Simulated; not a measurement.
BaCu13: geometry relaxation (part 1 of 3)

System: BaCu13 (Fm-3c, 28 atoms in the cell).
Method: DFT PBE, scalar-relativistic, plane waves, PAW, no spin polarisation.

The structure derives from a Materials Project entry. It belongs to a series of runs on one base structure; here: structure listed in a database for this formula (Fm-3c, No. 226). Figures and captions count atoms from 1; the log counts them from 0 in places.

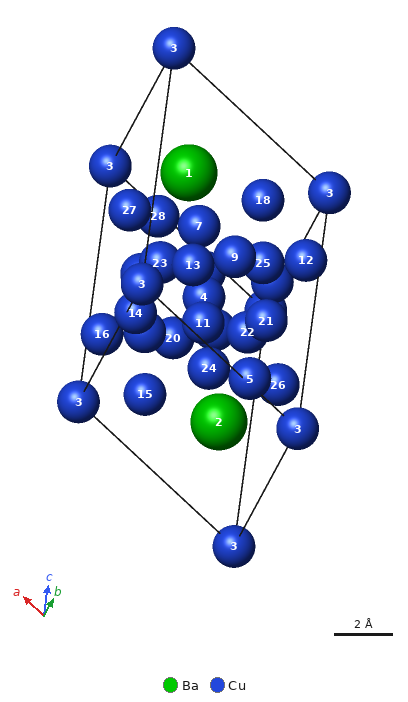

*The structure as given in the input (spheres-only view of the cell of the calculation, seen at an oblique angle; atoms are numbered from 1 in the order of the input).*

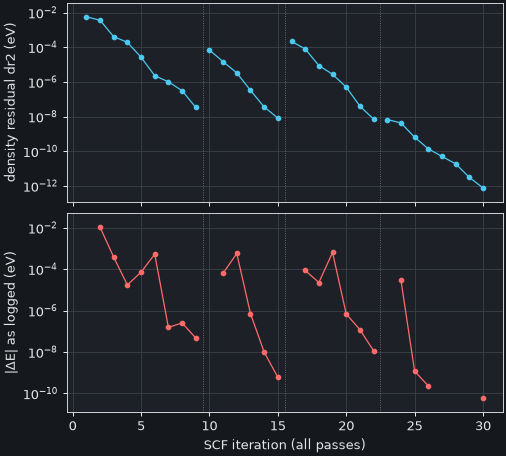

*Convergence of the self-consistent field: density residual dr2 and size of the energy change against the SCF iteration. The dotted lines part the SCF passes of the relaxation: geometry steps, rejected trials and re-solves on a re-selected basis.*

The passes take 9, 6, 7 and 8 iterations.

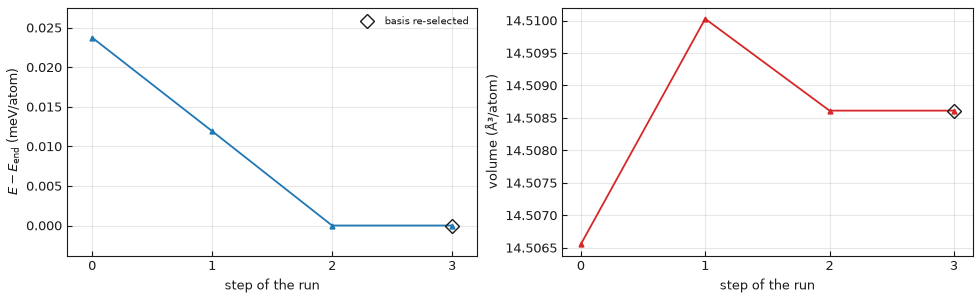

*Progress of the relaxation, step by step (the first geometry is step 0 here and step 1 in the log).*

Over 2 geometry steps the energy falls by next to nothing (0.0 meV per atom). Largest force component: 0.02 eV/Å at the start, 0.00033 eV/Å at the end. Pressure: 0.08 GPa at the start and 0.01 GPa at the end. The atoms keep their places (all moves are under 0.005 Å). The lattice vectors keep their values. Among the contacts that change: Cu10–Cu22 2.692 → 2.698 Å. The space group stays Fm-3c (No. 226). A last SCF at the same geometry on a re-selected plane-wave basis shifts the energy by next to nothing (0.0 meV per atom). (Atoms are counted from 1 in the order of the input.)

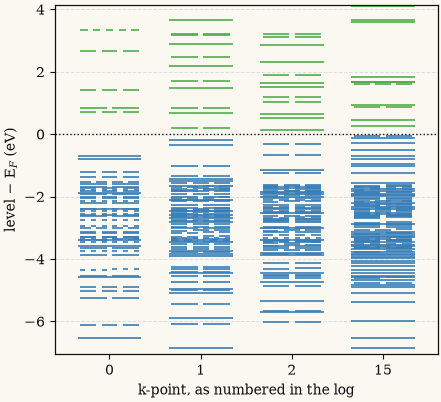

*Kohn–Sham levels near the Fermi level (dotted) at the few k-points that the log prints; levels within 0.02 eV of each other stand side by side.*

The system is metallic on the full mesh.

The input and output of the run follow.

### The input
```yaml
crystal:
  lattice:
    - [0.0, 5.8780162251, 5.8780162251]
    - [5.8780162251, 0.0, 5.8780162251]
    - [5.8780162251, 5.8780162251, 0.0]
  atoms:
    - { symbol: Ba, position: [0.75, 0.75, 0.75] }
    - { symbol: Ba, position: [0.25, 0.25, 0.25] }
    - { symbol: Cu, position: [0.0, 0.0, 0.0] }
    - { symbol: Cu, position: [0.5, 0.5, 0.5] }
    - { symbol: Cu, position: [0.2939420083, 0.9350888491, 0.0649111509] }
    - { symbol: Cu, position: [0.7939420083, 0.2060579917, 0.5649111509] }
    - { symbol: Cu, position: [0.5649111509, 0.4350888491, 0.7939420083] }
    - { symbol: Cu, position: [0.7939420083, 0.4350888491, 0.2060579917] }
    - { symbol: Cu, position: [0.4350888491, 0.7939420083, 0.5649111509] }
    - { symbol: Cu, position: [0.4350888491, 0.2060579917, 0.7939420083] }
    - { symbol: Cu, position: [0.5649111509, 0.7939420083, 0.2060579917] }
    - { symbol: Cu, position: [0.0649111509, 0.9350888491, 0.7060579917] }
    - { symbol: Cu, position: [0.7060579917, 0.9350888491, 0.2939420083] }
    - { symbol: Cu, position: [0.9350888491, 0.7060579917, 0.0649111509] }
    - { symbol: Cu, position: [0.7060579917, 0.2939420083, 0.0649111509] }
    - { symbol: Cu, position: [0.9350888491, 0.0649111509, 0.2939420083] }
    - { symbol: Cu, position: [0.0649111509, 0.2939420083, 0.9350888491] }
    - { symbol: Cu, position: [0.2939420083, 0.7060579917, 0.9350888491] }
    - { symbol: Cu, position: [0.2939420083, 0.0649111509, 0.7060579917] }
    - { symbol: Cu, position: [0.5649111509, 0.2060579917, 0.4350888491] }
    - { symbol: Cu, position: [0.2060579917, 0.7939420083, 0.4350888491] }
    - { symbol: Cu, position: [0.2060579917, 0.4350888491, 0.5649111509] }
    - { symbol: Cu, position: [0.7939420083, 0.5649111509, 0.4350888491] }
    - { symbol: Cu, position: [0.4350888491, 0.5649111509, 0.2060579917] }
    - { symbol: Cu, position: [0.2060579917, 0.5649111509, 0.7939420083] }
    - { symbol: Cu, position: [0.0649111509, 0.7060579917, 0.2939420083] }
    - { symbol: Cu, position: [0.9350888491, 0.2939420083, 0.7060579917] }
    - { symbol: Cu, position: [0.7060579917, 0.0649111509, 0.9350888491] }
basis:
  ecutwfc: 420
kpoints:
  mp_grid: { grid: [6, 6, 6] }
hamiltonian:
  xc: pbe
scf:
  occupations: { method: gaussian, width: 0.1 }
output:
  forces: true
  stress: true
  eigenvalues: true
relax:
  adjacent_minimum: "off"
  f_tol: 0.01
  max_steps: 80
  cell: { stress_tol: 0.05 }
```

Launched with:
```bash
dft run input.yaml --threads 4 --pin off --max-ram 10240MiB --backend cpu --events-out ev --progress --plain --runs-dir out
```

### Log
```
Engine: dft, x86_64-unknown-linux-gnu
Pseudopotentials: kind: paw
Pseudopotential: Ba, paw, valence charge 10, recommended cutoff 420 eV (normal), Ba.paw
Pseudopotential: Cu, paw, valence charge 19, recommended cutoff 420 eV (normal), Cu.paw
Functional definition: PBE
  parameter kappa = 0.804
  parameter beta = 0.06672455060314922
  exchange = pbe_x(kappa = kappa, mu = beta*pi^2/3)
  correlation = pbe_c(beta = beta)
Crystal: 28 atoms, lattice volume = 406.184 Å³
Basis set: ecut = 420 eV, 7823 PW (Γ), exchange–correlation on 120×120×120 points (8 copies of the dense FFT grid, shifted against one another)
Bands: 309, of which v1, the nominal top of the filled ones, is band 257 counted from 1 (256 counted from 0)
Symmetry: 48 space group operations
Space group: Fm-3c (ITA 226), of the structure as read, at distance tolerance 7.4e-5 Å
k-points: 16 of 216
Non-local potential: Ba, projectors of the file, l = 0: 3, l = 1: 2, l = 2: 2, l = 3: 2
Non-local potential: Cu, projectors of the file, l = 0: 3, l = 1: 2, l = 2: 3, l = 3: 1
PAW form: soft (Blöchl's): semilocal exchange-correlation on the pseudo side does not see the compensation charge
PAW one-centre angular grid: Ba, 194 points (default); XC on 64 Gauss nodes
PAW one-centre angular grid: Cu, 590 points (default); XC on 64 Gauss nodes
Initial density: superposition of atomic densities (neutral atoms: chi_scale 0, normalization atom), corrected by the library's trained network
Initial wavefunctions: pseudopotential atomic-orbital guess
Functional: x = pbe(κ = 0.804, μ = 0.2195149727645171), c = pbe(β = 0.06672455060314922)
SCF iter   1: F=—  HF=-184154.264485 eV  |F-HF|=—  |Δ(HF+E_count)|=         —  Δρ=1.02e-3  dr2=5.78e-3  ethr=1.77e-3  ⟨swp⟩=5.0  Hψ=19043  notcnv=0  defer=405
preconditioner: auto → Kerker (q_TF=auto, 2.837 Å⁻¹)  [metal: Δε(μ)=0.082 eV  Ē_g=8.928 eV  σ=0.100 eV  W_gap=0.39  n_scr=168 (ndim 8)  ℏωp=32.2 eV  f_vac=0.000  D(μ)=8.11/eV (n_scr^D=58)]
SCF iter   2: F=—  HF=-184154.253653 eV  |F-HF|=—  |Δ(HF+E_count)|=   1.08e-2  Δρ=6.44e-4  dr2=3.66e-3  ethr=1.12e-6  ⟨swp⟩=3.8  Hψ=10652  notcnv=0  defer=447
SCF iter   3: F=—  HF=-184154.253267 eV  |F-HF|=—  |Δ(HF+E_count)|=   3.86e-4  Δρ=1.63e-4  dr2=4.10e-4  ethr=7.13e-7  ⟨swp⟩=2.0  Hψ=8068  notcnv=0  defer=447
SCF iter   4: F=—  HF=-184154.253250 eV  |F-HF|=—  |Δ(HF+E_count)|=   1.75e-5  Δρ=2.24e-4  dr2=1.95e-4  ethr=7.97e-8  ⟨swp⟩=2.0  Hψ=8385  notcnv=0  defer=447
SCF iter   5: F=—  HF=-184154.253177 eV  |F-HF|=—  |Δ(HF+E_count)|=   7.21e-5  Δρ=5.04e-5  dr2=2.69e-5  ethr=3.79e-8  ⟨swp⟩=2.0  Hψ=7055  notcnv=0  defer=447
SCF iter   6: F=—  HF=-184154.253714 eV  |F-HF|=—  |Δ(HF+E_count)|=   5.36e-4  Δρ=1.79e-5  dr2=2.32e-6  ethr=5.23e-9  ⟨swp⟩=2.0  Hψ=8337  notcnv=0  defer=447
SCF iter   7: F=—  HF=-184154.253714 eV  |F-HF|=—  |Δ(HF+E_count)|=   1.54e-7  Δρ=1.07e-5  dr2=1.02e-6  ethr=4.52e-10  ⟨swp⟩=2.0  Hψ=8380  notcnv=0  defer=447
SCF iter   8: F=—  HF=-184154.253714 eV  |F-HF|=—  |Δ(HF+E_count)|=   2.56e-7  Δρ=9.09e-6  dr2=3.15e-7  ethr=1.98e-10  ⟨swp⟩=2.0  Hψ=7661  notcnv=0  defer=447
SCF iter   9: F=-184154.253714 eV  HF=-184154.253714 eV  |F-HF|=4.64e-8  |Δ(HF+E_count)|=   4.75e-8  Δρ=2.39e-6  dr2=3.41e-8  ethr=1.95e-11  ⟨swp⟩=12.3  Hψ=26304  notcnv=0
SCF 1 converged in 9 iterations: F = -184154.253714 eV  dr2 = 3.41e-8
  greatest PAW one-centre occupation: 1.000 electrons in one spin orbital (limit 2), on the Cu atom at site 27 (counted from 0), in its partial waves of l = 0
relax step   1: F+E_penalty+E_count = -184154.25371364 eV  Δ(F+E_penalty+E_count) = +0.000e0 eV  max|allowed force component| = 2.049e-2 eV/Å  Δτ_max = 0.0000 Å  P = +0.084 GPa  Ω = 406.184 Å³  (9 SCF iters, dr2 threshold 1.00e-7 eV, accepted)
Crystal: 28 atoms, lattice volume = 406.281 Å³
Initial density: handed on by an earlier stage of this run
Initial wavefunctions: those handed on with the density
iter 1 solved again at ethr=1.36e-8 eV; its pass at ethr=3.10e-3 eV (dr2=6.97e-5 eV) is discarded
SCF iter   1: F=—  HF=-184154.253530 eV  |F-HF|=—  |Δ(HF+E_count)|=         —  Δρ=1.85e-4  dr2=7.02e-5  ethr=1.36e-8  ⟨swp⟩=2.1  Hψ=16392  notcnv=0
preconditioner: auto → Kerker (q_TF=auto, 2.837 Å⁻¹)  [metal: Δε(μ)=0.078 eV  Ē_g=8.935 eV  σ=0.100 eV  W_gap=0.37  n_scr=168 (ndim 8)  ℏωp=32.2 eV  f_vac=0.000  D(μ)=8.13/eV (n_scr^D=58)]
SCF iter   2: F=—  HF=-184154.253466 eV  |F-HF|=—  |Δ(HF+E_count)|=   6.47e-5  Δρ=8.73e-5  dr2=1.47e-5  ethr=1.36e-8  ⟨swp⟩=2.6  Hψ=8836  notcnv=0
SCF iter   3: F=—  HF=-184154.254046 eV  |F-HF|=—  |Δ(HF+E_count)|=   5.80e-4  Δρ=3.64e-5  dr2=3.36e-6  ethr=2.86e-9  ⟨swp⟩=2.2  Hψ=8637  notcnv=0
SCF iter   4: F=—  HF=-184154.254045 eV  |F-HF|=—  |Δ(HF+E_count)|=   7.21e-7  Δρ=8.09e-6  dr2=3.27e-7  ethr=6.53e-10  ⟨swp⟩=2.0  Hψ=7809  notcnv=0
SCF iter   5: F=—  HF=-184154.254045 eV  |F-HF|=—  |Δ(HF+E_count)|=   9.92e-9  Δρ=1.84e-6  dr2=3.65e-8  ethr=6.36e-11  ⟨swp⟩=2.1  Hψ=8740  notcnv=0
SCF iter   6: F=-184154.254045 eV  HF=-184154.254045 eV  |F-HF|=6.37e-9  |Δ(HF+E_count)|=  6.11e-10  Δρ=8.23e-7  dr2=8.24e-9  ethr=5.10e-12  ⟨swp⟩=4.4  Hψ=15004  notcnv=0
SCF 2 converged in 6 iterations: F = -184154.254045 eV  dr2 = 8.24e-9
  greatest PAW one-centre occupation: 1.000 electrons in one spin orbital (limit 2), on the Cu atom at site 22 (counted from 0), in its partial waves of l = 0
relax step   2: F+E_penalty+E_count = -184154.25404511 eV  Δ(F+E_penalty+E_count) = -3.315e-4 eV  max|allowed force component| = 1.381e-2 eV/Å  Δτ_max = 0.0008 Å  P = +0.042 GPa  Ω = 406.281 Å³  energy of the carried Pulay correction = -5.324e-5 eV  (6 SCF iters, dr2 threshold 2.62e-8 eV, accepted)
Crystal: 28 atoms, lattice volume = 406.241 Å³
iter 1 solved again at ethr=4.20e-8 eV; its pass at ethr=3.10e-3 eV (dr2=2.16e-4 eV) is discarded
SCF iter   1: F=—  HF=-184154.253842 eV  |F-HF|=—  |Δ(HF+E_count)|=         —  Δρ=3.51e-4  dr2=2.20e-4  ethr=4.20e-8  ⟨swp⟩=2.9  Hψ=16880  notcnv=0
preconditioner: auto → Kerker (q_TF=auto, 2.837 Å⁻¹)  [metal: Δε(μ)=0.077 eV  Ē_g=8.933 eV  σ=0.100 eV  W_gap=0.37  n_scr=168 (ndim 8)  ℏωp=32.2 eV  f_vac=0.000  D(μ)=8.09/eV (n_scr^D=58)]
SCF iter   2: F=—  HF=-184154.253754 eV  |F-HF|=—  |Δ(HF+E_count)|=   8.77e-5  Δρ=1.98e-4  dr2=8.05e-5  ethr=4.20e-8  ⟨swp⟩=1.0  Hψ=4944  notcnv=0
SCF iter   3: F=—  HF=-184154.253731 eV  |F-HF|=—  |Δ(HF+E_count)|=   2.29e-5  Δρ=3.09e-5  dr2=8.87e-6  ethr=1.57e-8  ⟨swp⟩=2.0  Hψ=8766  notcnv=0
SCF iter   4: F=—  HF=-184154.254380 eV  |F-HF|=—  |Δ(HF+E_count)|=   6.49e-4  Δρ=2.17e-5  dr2=2.79e-6  ethr=1.73e-9  ⟨swp⟩=2.0  Hψ=8969  notcnv=0
SCF iter   5: F=—  HF=-184154.254379 eV  |F-HF|=—  |Δ(HF+E_count)|=   6.89e-7  Δρ=4.78e-6  dr2=5.07e-7  ethr=5.43e-10  ⟨swp⟩=2.0  Hψ=9012  notcnv=0
SCF iter   6: F=—  HF=-184154.254379 eV  |F-HF|=—  |Δ(HF+E_count)|=   1.21e-7  Δρ=1.55e-6  dr2=4.04e-8  ethr=9.86e-11  ⟨swp⟩=2.0  Hψ=8161  notcnv=0
SCF iter   7: F=-184154.254379 eV  HF=-184154.254379 eV  |F-HF|=5.47e-9  |Δ(HF+E_count)|=   1.16e-8  Δρ=8.61e-7  dr2=7.21e-9  ethr=2.32e-12  ⟨swp⟩=4.9  Hψ=17784  notcnv=0
SCF 3 converged in 7 iterations: F = -184154.254379 eV  dr2 = 7.21e-9
relax step   3: F+E_penalty+E_count = -184154.25437887 eV  Δ(F+E_penalty+E_count) = -3.338e-4 eV  max|allowed force component| = 3.305e-4 eV/Å  Δτ_max = 0.0020 Å  P = +0.013 GPa  Ω = 406.241 Å³  energy of the carried Pulay correction = -3.153e-5 eV  (7 SCF iters, dr2 threshold 1.19e-8 eV, accepted)
Initial wavefunctions: pseudopotential atomic-orbital guess (no wavefunctions were taken with the density)
iter 1 solved again at ethr=7.89e-9 eV; its pass at ethr=3.10e-3 eV (dr2=4.06e-5 eV) is discarded
```

The PBE cell relaxation behind this (28 atoms in its input) took 2.6 min (wall time) on 4 threads of Intel Xeon Platinum 8375C (Ice Lake), with a peak memory of 3.3 GiB. The host was shared, so the time is rough. The program was a development build.
